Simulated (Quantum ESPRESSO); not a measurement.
# CrN: geometry relaxation

- system: CrN (I-4m2, 2 atoms in the cell)
- method: Kohn-Sham DFT of a periodic cell, PBEsol, GBRV 1.5 PBEsol, spin-polarised (Quantum ESPRESSO 7.5)

The structure derives from a Materials Project entry.

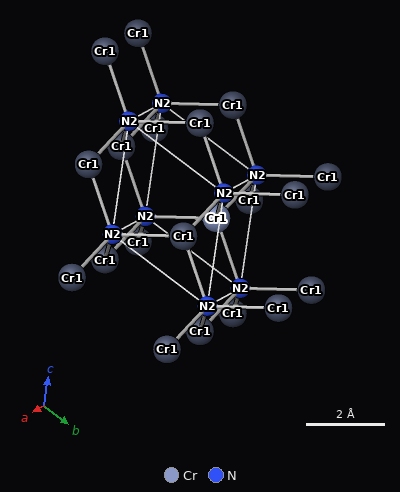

**Figure 1.** The starting structure (ball-and-stick view of the reduced cell, seen slightly off an axis; neighbours outside the cell are drawn fainter; atoms are numbered from 1 in the order of the input). An atom can appear more than once, as a periodic image.

### Input
```
&CONTROL
  calculation = 'relax'
  prefix = 'pwscf'
  outdir = './tmp'
  pseudo_dir = './pseudo'
  tprnfor = .true.
  tstress = .true.
  disk_io = 'low'
  nstep = 40
  forc_conv_thr = 0.0004
  etot_conv_thr = 1d-05
/
&SYSTEM
  ibrav = 0
  nat = 2
  ntyp = 2
  ecutwfc = 45
  ecutrho = 360
  nbnd = 19
  occupations = 'smearing'
  smearing = 'fd'
  degauss = 0.00367493
  nspin = 2
  starting_magnetization(1) = 0.2143
  starting_magnetization(2) = 0
/
&ELECTRONS
  conv_thr = 4d-10
  electron_maxstep = 120
  mixing_beta = 0.3
/
&IONS
  ion_dynamics = 'bfgs'
/
ATOMIC_SPECIES
Cr    51.9961 cr_pbesol_v1.5.uspp.F.UPF
N     14.0070 n_pbesol_v1.2.uspp.F.UPF
CELL_PARAMETERS angstrom
   0.0000000000    2.1998582200    2.1998582200
   2.2438553844    0.0000000000    2.1998582200
   2.2438553844    2.1998582200    0.0000000000
ATOMIC_POSITIONS crystal
Cr     0.7500000000    0.7500000000    0.7500000000
N      0.0000000000    0.0000000000    0.0000000000
K_POINTS automatic
10 10 10 0 0 0
```

Run on 2 threads of Arm Neoverse V2, 24 GiB of memory available, shared host.

Run as:
```bash
OMP_NUM_THREADS=1 mpirun -n 2 pw.x -nk 2 -in pw.in > pw.out
```

### What the program printed
```
This program is part of the open-source Quantum ESPRESSO suite
     for quantum simulation of materials; please cite
         "P. Giannozzi et al., J. Phys.:Condens. Matter 21 395502 (2009);
         "P. Giannozzi et al., J. Phys.:Condens. Matter 29 465901 (2017);
         "P. Giannozzi et al., J. Chem. Phys. 152 154105 (2020);
          URL
     in publications or presentations arising from this work. More details at

     Message from routine setup:
     using ibrav=0 with symmetry is DISCOURAGED, use correct ibrav instead

     K-points division:     npool     =       2
     Subspace diagonalization in iterative solution of the eigenvalue problem:
     a serial algorithm will be used

     G-vector sticks info
     --------------------
     sticks:   dense  smooth     PW     G-vecs:    dense   smooth      PW
     Sum         859     435    147                16857     6011    1107

     Using Slab Decomposition

     bravais-lattice index     =            0
     lattice parameter (alat)  =       5.8791  a.u.
     unit-cell volume          =     146.5584 (a.u.)^3
     number of atoms/cell      =            2
     number of atomic types    =            2
     number of electrons       =        19.00
     number of Kohn-Sham states=           19
     kinetic-energy cutoff     =      45.0000  Ry
     charge density cutoff     =     360.0000  Ry
     scf convergence threshold =      4.0E-10
     mixing beta               =       0.3000
     number of iterations used =            8  plain     mixing
     energy convergence thresh.=      1.0E-05
     force convergence thresh. =      4.0E-04
     Exchange-correlation= SLA  PW   PSX  PSC
                           (   1   4  10   8   0   0   0)
     nstep                     =           40

     celldm(1)=   5.879069  celldm(2)=   0.000000  celldm(3)=   0.000000
     celldm(4)=   0.000000  celldm(5)=   0.000000  celldm(6)=   0.000000

     crystal axes: (cart. coord. in units of alat)
               a(1) = (   0.000000   0.707107   0.707107 )
               a(2) = (   0.721249   0.000000   0.707107 )
               a(3) = (   0.721249   0.707107   0.000000 )

     reciprocal axes: (cart. coord. in units 2 pi/alat)
               b(1) = ( -0.693242  0.707107  0.707107 )
               b(2) = (  0.693242 -0.707107  0.707107 )
               b(3) = (  0.693242  0.707107 -0.707107 )

     PseudoPot. # 1 for Cr read from file:
     cr_pbesol_v1.5.uspp.F.UPF
     Pseudo is Ultrasoft + core correction, Zval = 14.0
     Generated by new atomic code, or converted to UPF format
     Using radial grid of  857 points,  6 beta functions with:
                l(1) =   0
                l(2) =   0
                l(3) =   1
                l(4) =   1
                l(5) =   2
                l(6) =   2
     Q(r) pseudized with  8 coefficients,  rinner =    0.950   0.950   0.950
                                                       0.950   0.950

     PseudoPot. # 2 for N  read from file:
     n_pbesol_v1.2.uspp.F.UPF
     Pseudo is Ultrasoft + core correction, Zval =  5.0
     Generated by new atomic code, or converted to UPF format
     Using radial grid of  729 points,  4 beta functions with:
                l(1) =   0
                l(2) =   0
                l(3) =   1
                l(4) =   1
     Q(r) pseudized with  8 coefficients,  rinner =    0.900   0.900   0.900

     atomic species   valence    mass     pseudopotential
     Cr               14.00    51.99610     Cr( 1.00)
     N                 5.00    14.00700     N ( 1.00)

     Starting magnetic structure
     atomic species   magnetization
     Cr              0.214
     N               0.000

      8 Sym. Ops. (no inversion) found

   Cartesian axes

     site n.     atom                  positions (alat units)
         1        Cr     tau(   1) = (   1.0818734   1.0606602   1.0606602  )
         2        N      tau(   2) = (   0.0000000   0.0000000   0.0000000  )

     number of k points=   102  Fermi-Dirac smearing, width (Ry)=  0.0037

     Number of k-points >= 100: set verbosity='high' to print them.

     Dense  grid:    16857 G-vectors     FFT dimensions: (  36,  36,  36)

     Smooth grid:     6011 G-vectors     FFT dimensions: (  25,  25,  25)

     Check: negative core charge=   -0.000009
     Generating pointlists ...
     new r_m :   0.2543 (alat units)  1.4950 (a.u.) for type    1
     new r_m :   0.2543 (alat units)  1.4950 (a.u.) for type    2

     Initial potential from superposition of free atoms

     starting charge      18.0000, renormalised to      19.0000

     negative rho (up, down):  5.707E-04 3.675E-04
     Starting wfcs are   14 randomized atomic wfcs +    5 random wfcs

     Self-consistent Calculation

     iteration #  1     ecut=    45.00 Ry     beta= 0.30
     Davidson diagonalization with overlap
     ethr =  1.00E-02,  avg # of iterations =  5.5

     negative rho (up, down):  5.749E-04 5.891E-04

     total energy              =    -194.92068509 Ry
     estimated scf accuracy    <       2.49994577 Ry

     total magnetization       =     1.63 Bohr mag/cell
     absolute magnetization    =     1.64 Bohr mag/cell

     iteration #  2     ecut=    45.00 Ry     beta= 0.30
     Davidson diagonalization with overlap
     ethr =  1.00E-02,  avg # of iterations =  1.9

     negative rho (up, down):  3.956E-04 6.314E-04

     total energy              =    -195.43257561 Ry
     estimated scf accuracy    <       0.69135708 Ry

     total magnetization       =     1.99 Bohr mag/cell
     absolute magnetization    =     2.33 Bohr mag/cell

     iteration #  3     ecut=    45.00 Ry     beta= 0.30
     Davidson diagonalization with overlap
     ethr =  3.64E-03,  avg # of iterations =  1.0

     negative rho (up, down):  2.091E-04 7.852E-04

     total energy              =    -195.55116323 Ry
     estimated scf accuracy    <       0.04079300 Ry

     total magnetization       =     2.04 Bohr mag/cell
     absolute magnetization    =     2.23 Bohr mag/cell

     iteration #  4     ecut=    45.00 Ry     beta= 0.30
     Davidson diagonalization with overlap
     ethr =  2.15E-04,  avg # of iterations =  1.7

     negative rho (up, down):  5.223E-06 1.389E-03

     total energy              =    -195.55886134 Ry
     estimated scf accuracy    <       0.00856188 Ry

     total magnetization       =     2.02 Bohr mag/cell
     absolute magnetization    =     2.26 Bohr mag/cell

     iteration #  5     ecut=    45.00 Ry     beta= 0.30
     Davidson diagonalization with overlap
     ethr =  4.51E-05,  avg # of iterations =  2.1

     negative rho (up, down):  0.000E+00 1.902E-03

     total energy              =    -195.56045409 Ry
     estimated scf accuracy    <       0.00196776 Ry

     total magnetization       =     1.99 Bohr mag/cell
     absolute magnetization    =     2.22 Bohr mag/cell

     iteration #  6     ecut=    45.00 Ry     beta= 0.30
     Davidson diagonalization with overlap
     ethr =  1.04E-05,  avg # of iterations =  2.5

     negative rho (up, down):  0.000E+00 1.863E-03

     total energy              =    -195.56081676 Ry
     estimated scf accuracy    <       0.00008131 Ry

     total magnetization       =     1.96 Bohr mag/cell
     absolute magnetization    =     2.20 Bohr mag/cell

     iteration #  7     ecut=    45.00 Ry     beta= 0.30
     Davidson diagonalization with overlap
     ethr =  4.28E-07,  avg # of iterations =  2.6

     negative rho (up, down):  0.000E+00 1.721E-03

     total energy              =    -195.56081125 Ry
     estimated scf accuracy    <       0.00014256 Ry

     total magnetization       =     1.95 Bohr mag/cell
     absolute magnetization    =     2.20 Bohr mag/cell

     iteration #  8     ecut=    45.00 Ry     beta= 0.30
     Davidson diagonalization with overlap
     ethr =  4.28E-07,  avg # of iterations =  1.2

     negative rho (up, down):  0.000E+00 1.664E-03

     total energy              =    -195.56083053 Ry
     estimated scf accuracy    <       0.00000575 Ry

     total magnetization       =     1.95 Bohr mag/cell
     absolute magnetization    =     2.18 Bohr mag/cell

     iteration #  9     ecut=    45.00 Ry     beta= 0.30
     Davidson diagonalization with overlap
     ethr =  3.03E-08,  avg # of iterations =  1.5

     negative rho (up, down):  0.000E+00 1.629E-03

     total energy              =    -195.56083256 Ry
     estimated scf accuracy    <       0.00000087 Ry

     total magnetization       =     1.94 Bohr mag/cell
     absolute magnetization    =     2.18 Bohr mag/cell

     iteration # 10     ecut=    45.00 Ry     beta= 0.30
     Davidson diagonalization with overlap
     ethr =  4.60E-09,  avg # of iterations =  2.0

     negative rho (up, down):  0.000E+00 1.624E-03

     total energy              =    -195.56083332 Ry
     estimated scf accuracy    <       0.00000017 Ry

     total magnetization       =     1.94 Bohr mag/cell
     absolute magnetization    =     2.17 Bohr mag/cell

     iteration # 11     ecut=    45.00 Ry     beta= 0.30
     Davidson diagonalization with overlap
     ethr =  9.11E-10,  avg # of iterations =  1.3

     negative rho (up, down):  0.000E+00 1.626E-03

     total energy              =    -195.56083346 Ry
     estimated scf accuracy    <       0.00000001 Ry

     total magnetization       =     1.94 Bohr mag/cell
     absolute magnetization    =     2.17 Bohr mag/cell

     iteration # 12     ecut=    45.00 Ry     beta= 0.30
     Davidson diagonalization with overlap
     ethr =  7.41E-11,  avg # of iterations =  1.9

     negative rho (up, down):  0.000E+00 1.625E-03

     total energy              =    -195.56083350 Ry
     estimated scf accuracy    <          2.0E-09 Ry

     total magnetization       =     1.94 Bohr mag/cell
     absolute magnetization    =     2.17 Bohr mag/cell

     iteration # 13     ecut=    45.00 Ry     beta= 0.30
     Davidson diagonalization with overlap
     ethr =  1.07E-11,  avg # of iterations =  1.4

     negative rho (up, down):  0.000E+00 1.625E-03

     Magnetic moment per site  (integrated on atomic sphere of radius R)
     atom   1 (R=0.254)  charge= 10.7695  magn=  1.6371
     atom   2 (R=0.254)  charge=  4.1246  magn= -0.1041

     End of self-consistent calculation

     Number of k-points >= 100: set verbosity='high' to print the bands.

     the Fermi energy is    13.2577 ev

!    total energy              =    -195.56083353 Ry
     estimated scf accuracy    <          2.9E-11 Ry
     smearing contrib. (-TS)   =      -0.00074049 Ry
     internal energy E=F+TS    =    -195.56009304 Ry

     The total energy is F=E-TS. E is the sum of the following terms:
     one-electron contribution =     -84.36402164 Ry
     hartree contribution      =      50.81129351 Ry
     xc contribution           =     -27.51998255 Ry
     ewald contribution        =    -134.48738237 Ry

     total magnetization       =     1.94 Bohr mag/cell
     absolute magnetization    =     2.17 Bohr mag/cell

     convergence has been achieved in  13 iterations

     negative rho (up, down):  0.000E+00 1.625E-03

     Forces acting on atoms (cartesian axes, Ry/au):

     atom    1 type  1   force =    -0.00000000   -0.00000000   -0.00000000
     atom    2 type  2   force =     0.00000000    0.00000000   -0.00000000

     Total force =     0.000000     Total SCF correction =     0.000000

     Computing stress (Cartesian axis) and pressure

     negative rho (up, down):  0.000E+00 1.625E-03
          total   stress  (Ry/bohr**3)                   (kbar)     P=     -128.34
  -0.00097576   0.00000000  -0.00000000         -143.54        0.00       -0.00
  -0.00000000  -0.00082077   0.00000000           -0.00     -120.74        0.00
   0.00000000  -0.00000000  -0.00082077            0.00       -0.00     -120.74

     BFGS Geometry Optimization
     Energy error            =      3.5E-59 Ry
     Gradient error          =      4.5E-30 Ry/Bohr

     bfgs converged in   1 scf cycles and   0 bfgs steps
     (criteria: energy <  1.0E-05 Ry, force <  4.0E-04 Ry/Bohr)

     End of BFGS Geometry Optimization

     Final energy             =    -195.5608335290 Ry
Begin final coordinates

ATOMIC_POSITIONS (crystal)
Cr               0.7500000000        0.7500000000        0.7500000000
N                0.0000000000        0.0000000000        0.0000000000
End final coordinates

=------------------------------------------------------------------------------=
   JOB DONE.
=------------------------------------------------------------------------------=
```

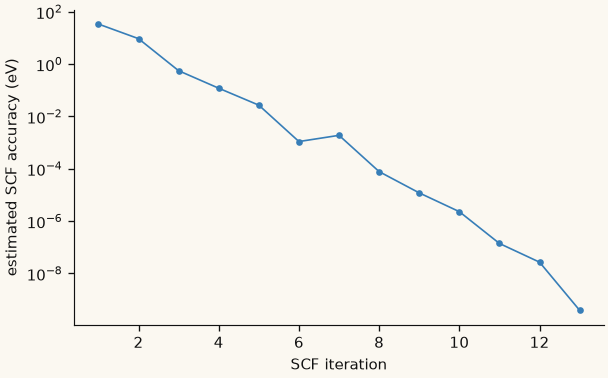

**Figure 2.** Convergence of the self-consistent field: estimated SCF accuracy against the iteration. The field takes 13 iterations in all.

### Key numbers

```tsv
quantity	value
outcome	converged
space group (tolerance 0.01 Å)	I-4m2 (119)
electrons treated	19
free energy	−2660.7407 eV
Fermi energy	13.258 eV
gap on the k-point mesh	none (metallic)
net moment of the cell	1.94 μB
integrated absolute moment	2.17 μB
pressure	−12.83 GPa
final volume	21.72 Å³
largest force (length of the vector)	under 0.001 eV/Å
wall time	24 s (CPU time 49 s)
peak memory	0.2 GiB
```

Notes on the run: negative rho. The cell is under a tension of 12.8 GPa at this level, so it is not at its volume of zero pressure.
